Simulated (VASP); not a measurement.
**Energy of Tl2S along an even scaling of the cell**

System: Tl2S (P-3m1, 3 atoms in the cell).
Method: Kohn-Sham DFT of a periodic cell, PBE, VASP PAW PBE potentials, recommended, no spin polarisation (VASP 6.6.1).

The 7 runs differ only in the geometry, by an even scaling of the cell at fixed fractional positions. The structure derives from an entry of the Crystallography Open Database.

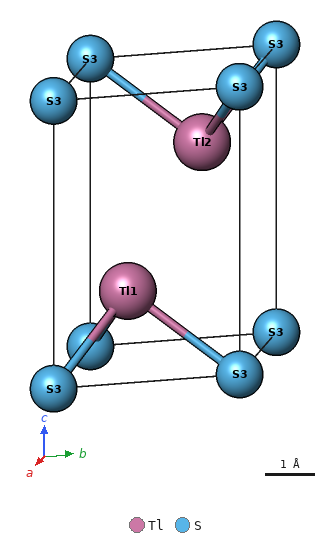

Figure 1. The structure of run 4 (ball-and-stick view of the cell of the calculation, seen slightly off an axis; atoms are numbered from 1 in the order of the input).

### INCAR of run 4
```
PREC     = Accurate       # precision mode
ENCUT    = 520            # plane-wave cutoff, eV
EDIFF    = 1E-7           # SCF threshold, eV
ISMEAR   = -1             # smearing method
SIGMA    = 0.05           # smearing width, eV
LREAL    = F              # projectors in reciprocal space
LASPH    = T              # aspherical terms in the spheres
NELM     = 100            # most SCF steps
ALGO     = Normal         # electronic algorithm
ISIF     = 2              # what is computed and relaxed
LWAVE    = F              # write WAVECAR
LCHARG   = F              # write CHGCAR
GGA      = PE             # functional
NBANDS   = 23             # bands
```

### KPOINTS of run 4
```
Automatic mesh
0
Gamma
  8 8 5
```

### POSCAR of run 4
```
Tl2S
1.0
    4.0500000000      0.0000000000      0.0000000000
   -2.0250000000      3.5074028853      0.0000000000
    0.0000000000      0.0000000000      6.0633333333
Tl S
2 1
Direct
    0.6666666667      0.3333333333      0.2742000000
    0.3333333333      0.6666666667      0.7258000000
    0.0000000000      0.0000000000      0.0000000000
```

Command:
```bash
cat potpaw_PBE.64/Tl_d/POTCAR potpaw_PBE.64/S/POTCAR > POTCAR
mpirun -np 1 vasp_std > vasp.out
```

Run 6 has the same physical settings and fractional positions; its lattice vectors (Å) are:
```
   4.103296    0.000000    0.000000
  -2.051648    3.553558    0.000000
   0.000000    0.000000    6.143123
```

### Results, with one run withheld

| run | volume per atom (Å³) | free energy per atom, from the lowest run given (meV) | pressure (GPa) |
| --- | --- | --- | --- |
| 1 | 26.987 | 80.47 | 6.50 |
| 2 | 27.561 | 58.93 | 5.39 |
| 3 | 28.136 | 41.12 | 4.42 |
| 4 | 28.710 | 26.61 | 3.55 |
| 5 | 29.284 | 15.08 | 2.75 |
| 6 | 29.858 | ? | ? |
| 7 | 30.432 | 0.00 | 1.36 |

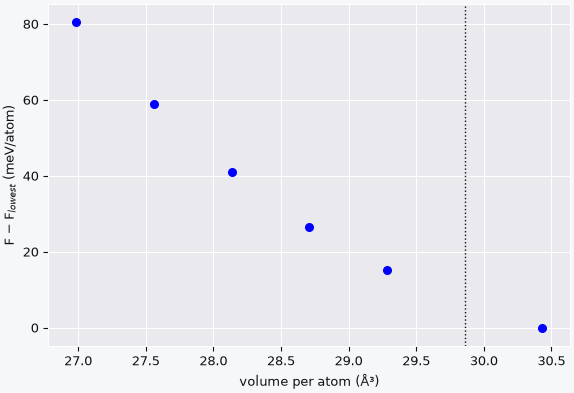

Figure 2. Free energy per atom of the runs given; the dotted line marks run 6.

What should run 6 give?

A cubic polynomial in V^(−2/3) (the Birch–Murnaghan form), fitted to the 6 runs given, misses them by at most 0.03 meV per atom. With x = V^(−2/3) − 0.10722 Å⁻², it reads F = 31.956 + 9830.9 x + 6.3753e+05 x² + 1.1685e+06 x³ (meV per atom). At run 6 it gives 6.32 meV per atom, and the run itself gives 6.29. The slope of the fit gives a pressure −dF/dV of 2.10 GPa there, and the run prints 2.02 GPa. The two needn't agree exactly: the fit is approximate, and the printed stress carries an error of its own. The fit has no minimum inside this range.

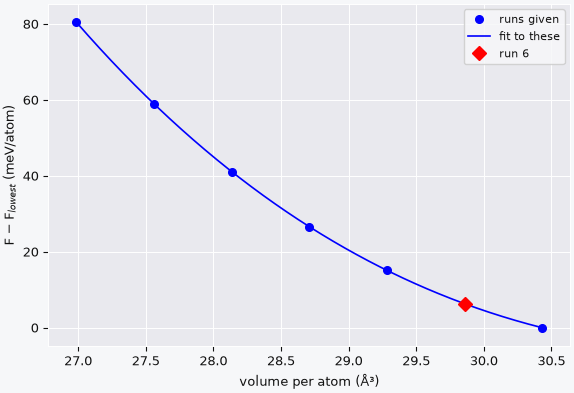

Figure 3. The fit and the withheld run.

### OSZICAR and lines of OUTCAR (run 6)
```
N       E                     dE             d eps       ncg     rms          rms(c)
DAV:   1     0.155794419785E+03    0.15579E+03   -0.16044E+04  1848   0.125E+03
DAV:   2    -0.452923355121E+01   -0.16032E+03   -0.15231E+03  2185   0.268E+02
DAV:   3    -0.101820094702E+02   -0.56528E+01   -0.55805E+01  2183   0.404E+01
DAV:   4    -0.102374844580E+02   -0.55475E-01   -0.55464E-01  2015   0.446E+00
DAV:   5    -0.102383871400E+02   -0.90268E-03   -0.90267E-03  2211   0.581E-01    0.637E+00
DAV:   6    -0.952893224588E+01    0.70945E+00   -0.72181E-01  2091   0.637E+00    0.423E+00
DAV:   7    -0.954652185421E+01   -0.17590E-01   -0.37631E-01  1917   0.255E+00    0.251E+00
DAV:   8    -0.954928928927E+01   -0.27674E-02   -0.32755E-02  2093   0.134E+00    0.309E-01
DAV:   9    -0.954606475809E+01    0.32245E-02   -0.61263E-03  2174   0.698E-01    0.157E-01
DAV:  10    -0.954639545840E+01   -0.33070E-03   -0.15458E-03  1945   0.178E-01    0.914E-02
DAV:  11    -0.954664495951E+01   -0.24950E-03   -0.36858E-04  2176   0.111E-01    0.469E-02
DAV:  12    -0.954665076847E+01   -0.58090E-05   -0.30321E-05  2127   0.341E-02    0.131E-02
DAV:  13    -0.954665224055E+01   -0.14721E-05   -0.59292E-06  2148   0.115E-02    0.504E-03
DAV:  14    -0.954665287631E+01   -0.63575E-06   -0.10283E-06  2057   0.603E-03    0.143E-03
DAV:  15    -0.954665301799E+01   -0.14168E-06   -0.17507E-07  1841   0.205E-03    0.784E-04
DAV:  16    -0.954665303103E+01   -0.13032E-07   -0.25824E-08  1396   0.920E-04
   1 F= -.95466530E+01 E0= -.95457404E+01  d E =-.182520E-02
[... from OUTCAR:]
  free energy    TOTEN  =        -9.54665303 eV
  energy without entropy =       -9.54482783  energy(sigma->0) =       -9.54574043
 E-fermi :   4.8892     XC(G=0):  -9.1523     alpha+bet : -9.8293
  free  energy   TOTEN  =        -9.5466530310 eV
  energy  without entropy=       -9.5448278264  energy(sigma->0) =       -9.54574043
```

Notes: Spin–orbit coupling is left out, which matters for Tl.

Wall-clock times with 3 atoms in the input: PBE single point, 1.8 min; PBE equation of state (6 runs), 1.7 to 2.4 min each. They ran on one MPI rank of AMD EPYC 7R43 (Zen 3). This isn't a like-for-like benchmark. The hosts were shared, so the times are rough.
